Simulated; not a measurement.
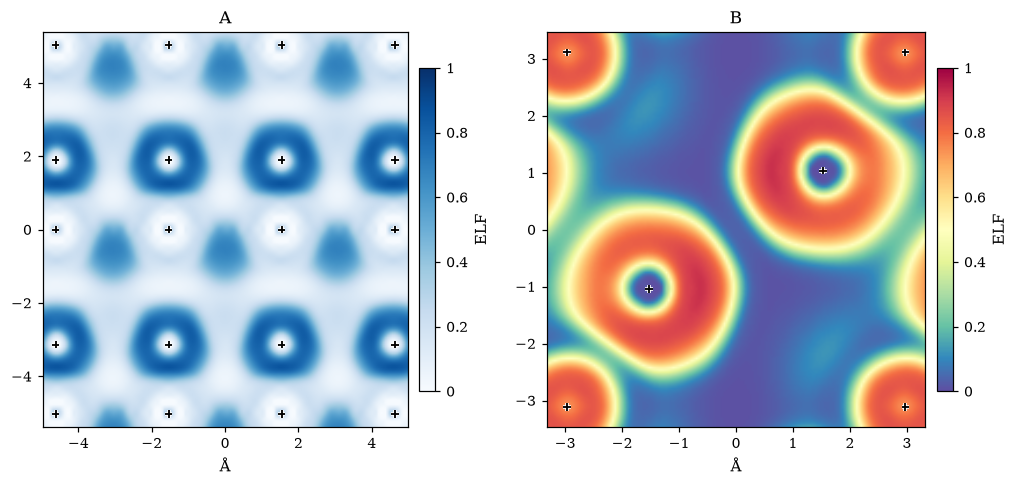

The ELF of 2 systems, each on a plane through atoms (crosses mark nuclei in the plane).

These are results of an electronic-structure code, DFT PBEsol, scalar-relativistic, plane waves, PAW, not measurements.

System 1: GaN, the (100) plane of the conventional cell. Space group P6₃mc; computed pressure about 22 GPa in this cell.

```xyz
4
Lattice="3.0829 0.0000 0.0000 -1.5415 2.6699 0.0000 0.0000 0.0000 5.0260" Properties=species:S:1:pos:R:3 pbc="T T T"
Ga    0.0000    1.7799    5.0229
Ga    1.5415    0.8900    2.5100
N     0.0000    1.7799    1.8878
N     1.5415    0.8900    4.4007
```

System 2: HfS₂, the (110) plane of the conventional cell. Space group P-3m1; a cell that goes back to a database of computed crystals (as listed there, or changed since), not necessarily the ambient phase.

```yaml
crystal:
  lattice:
    - [3.59226, 0.00000, 0.00000]
    - [-1.79613, 3.11099, 0.00000]
    - [0.00000, 0.00000, 5.94632]
  atoms:
    - { symbol: Hf, position: [0.00000, 0.00000, 0.00000] }
    - { symbol: S, position: [0.66667, 0.33333, 0.75620] }
    - { symbol: S, position: [0.33333, 0.66667, 0.24380] }
```

Which map belongs to which system?

Panel A is system 1, GaN: the plane holds Ga and N. Ga–N (1.89 Å): the ELF peaks at about 0.85 in the valence shell of N, 0.6 Å from its nucleus, and is about 0.50 at the midpoint. Panel B is system 2, HfS₂: the plane holds Hf and S. Hf–S (2.53 Å): the ELF peaks at about 0.85 in the valence shell of S, 0.8 Å from its nucleus, and is about 0.40 at the midpoint.

Wall times: PBEsol single point (3 atoms), 2 s; PBEsol cell relaxation (4 atoms), 17 s. They ran on one thread of AMD EPYC 9R45 (Zen 5). Launch command of the longer: `dft run input.yaml --threads 1 --pin off --max-ram 3072MiB --backend cpu --events-out ev --progress --plain --runs-dir out`. The times give a sense of scale, and aren't a controlled comparison. The hosts were shared with other jobs. The program was a development build.
